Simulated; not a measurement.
# Calculations on TaSi$_{2}$

**1. Relaxation**

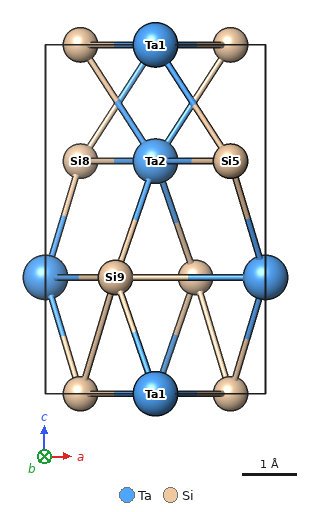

This is the input geometry for a relaxation of crystalline TaSi₂ (set up in P6_422). The picture is a ball-and-stick view of the cell of the calculation, seen along the b axis.

Level of theory: DFT PBE, scalar-relativistic, plane waves, PAW.

The input:
```yaml
crystal:
  lattice:
    - [4.7839004637, 0.0, 0.0]
    - [-2.3919502318, 4.1429793307, 0.0]
    - [0.0, 0.0, 6.57]
  atoms:
    - { symbol: Ta, position: [0.5, 0.0, 0.0] }
    - { symbol: Ta, position: [0.5, 0.5, 0.6666666667] }
    - { symbol: Ta, position: [0.0, 0.5, 0.3333333333] }
    - { symbol: Si, position: [0.15897, 0.31794, 0.0] }
    - { symbol: Si, position: [0.84103, 0.15897, 0.6666666667] }
    - { symbol: Si, position: [0.68206, 0.84103, 0.3333333333] }
    - { symbol: Si, position: [0.84103, 0.68206, 0.0] }
    - { symbol: Si, position: [0.15897, 0.84103, 0.6666666667] }
    - { symbol: Si, position: [0.31794, 0.15897, 0.3333333333] }
basis:
  ecutwfc: 420
kpoints:
  mp_grid: { grid: [12, 12, 6] }
hamiltonian:
  xc: pbe
scf:
  occupations: { method: gaussian, width: 0.1 }
output:
  forces: true
  stress: true
  eigenvalues: true
  write_density: true
  write_potential: true
  elf: true
  volumetric_format: npy
relax:
  adjacent_minimum: "off"
  f_tol: 0.005
  max_steps: 80
  cell: { stress_tol: 0.05 }
```

Launched with:
```bash
dft run input.yaml --threads 2 --pin off --max-ram 5120MiB --backend cpu --events-out ev --progress --plain --runs-dir out
```

Predict the outcome.

No atom moves by more than 0.005 Å relative to the cell. The drawn cell changes as follows: a = b 4.784 → 4.806 Å (+0.5 %), c 6.570 → 6.597 Å (+0.4 %); the volume changes by +1.3 %. Some distances before and after: Ta1–Ta2 3.243 → 3.257 Å, Ta1–Si4 2.826 → 2.839 Å, Ta1–Si4 (another image) 2.731 → 2.743 Å, Ta1–Si5 2.607 → 2.618 Å. The space group stays P6_422 (No. 181). The energy falls by 13.5 meV per cell of the calculation in 3 accepted moves (4 points after the start). The largest force component goes from 0.0052 to 0.0011 eV/Å. Pressure: 2.52 GPa at the start and 0.01 GPa at the end. At 1 point the geometry stayed and the basis and grid were re-selected for the new cell (energy shift of 0.5 meV per cell of the calculation at most each time). The run took 88 s on 2 threads of AMD EPYC 7R43 64-Core Processor (Zen 3) (shared host), peak memory 0.64 GiB.

Step by step:

| step | E − E(0), meV/atom | largest force component, eV/Å | pressure, GPa | volume, Å³/atom | note |
| --- | --- | --- | --- | --- | --- |
| 0 | 0.00 | 0.0052 | 2.52 | 14.468 |  |
| 1 | -0.67 | 0.0551 | -1.55 | 14.790 |  |
| 2 | -1.43 | 0.0059 | -0.02 | 14.663 |  |
| 3 | -1.44 | 0.0010 | 0.00 | 14.660 |  |
| 4 | -1.50 | 0.0011 | 0.01 | 14.660 | same geometry, new basis |

**2. Relaxation**

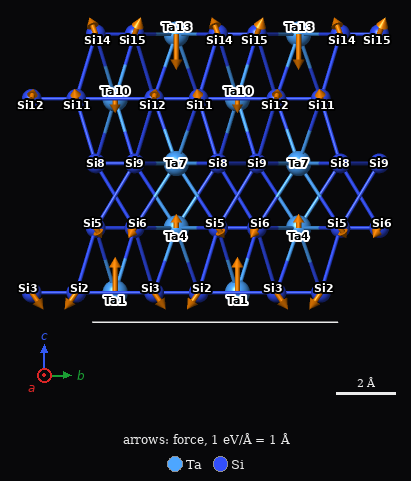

Starting geometry of a slab of composition TaSi2 (cut from the P6_422 phase) with the computed forces as orange arrows. The picture is a ball-and-stick view of the 1 × 2 repeat of the cell, outlined in the plane, without the vacuum (origin shifted), seen along the a axis.

Case: (0 0 1) slab, atoms relaxed. The slab is the (0 0 1) face of TaSi2.

All numbers below come from DFT PBE, scalar-relativistic, plane waves, PAW. Settings: plane-wave cutoff 420 eV; k-point mesh 9 × 9 × 1; occupations gaussian; smearing width 0.1 eV; no spin polarisation; dipole correction; atoms relaxed in a fixed cell; force threshold 0.02 eV/Å; at most 60 steps.

Q: Is this structure relaxed? If not, where do the atoms go?

A: It isn't relaxed: the largest force vector, on Ta atoms, is 1.22 eV/Å. The final displacements follow the starting forces only in part (cosine between the two patterns 0.77). After 6 geometry steps the energy has fallen by 0.300 eV per cell of the calculation. Largest force component: 1.2 eV/Å at the start, 0.016 eV/Å at the end. The largest moves relative to the layer's centre, 0.15 Å, are those of Si2, Si3, Si14 and Si15. Si3 goes at 50° to the normal (−c side). By element the largest moves are Si 0.15 Å, Ta 0.07 Å. The cell doesn't change. Some distances before and after: Si14–Si15 2.645 → 2.875 Å, Ta13–Si14 2.839 → 2.729 Å, Si11–Si14 2.566 → 2.658 Å, Si11–Ta13 2.618 → 2.541 Å. Among the angles between lasting bonds that change: Si11–Si14–Ta13 105.5° → 99.5°, Ta10–Si14–Ta13 122.8° → 117.1°, Ta13–Si14–Ta13 122.3° → 117.9°. Cost: 9.2 min on 2 threads of AMD EPYC 7R43 64-Core Processor (Zen 3), with other jobs on the host, peak memory 1.4 GiB.

**3. A change**

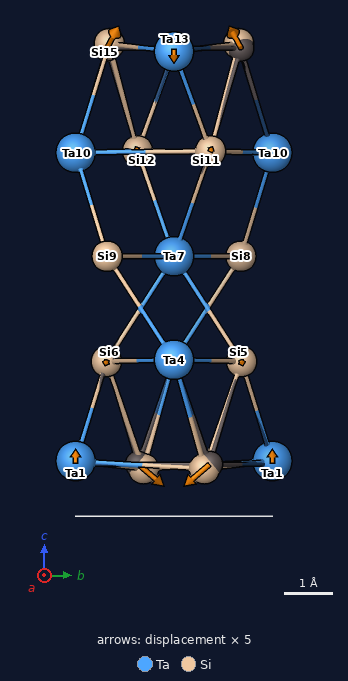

A (0 0 1) slab of TaSi2 as cut from the relaxed bulk, drawn pale, and a changed version of it, drawn solid. The orange arrows show how the atoms are displaced, magnified 5 times. The picture is a ball-and-stick view of the cell of the calculation, outlined in the plane, without the vacuum, seen along the a axis.

All numbers below come from DFT PBE, scalar-relativistic, plane waves, PAW. Settings: plane-wave cutoff 420 eV; occupations gaussian; smearing width 0.1 eV; no spin polarisation. The k-mesh is chosen for each cell (9×9×6, 9×9×1).

Q: What was done to the structure, and with what result?

A: The atoms of the slab are relaxed at the bulk's in-plane cell. The surface energy (mean of the two faces) falls from 2.47 to 2.35 J/m². The top spacing, between the TaSi2 and TaSi2 planes, goes from 2.20 to 2.23 Å (+1.2 %), the bottom one (TaSi2 to TaSi2) from 2.20 to 2.23 Å (+1.2 %). The top plane rumples by 0.17 Å. The cell stays as it was. The largest moves relative to the layer's centre, 0.15 Å, are those of Si atoms. Largest moves by element: Si 0.15 Å, Ta 0.07 Å. Some distances before and after: Si–Si 2.645 → 2.618 to 2.875 Å, Si–Ta 2.839 → 2.729 to 2.853 Å, Si–Si 2.566 → 2.588 to 2.658 Å, Si–Ta 2.618 → 2.541 to 2.676 Å.
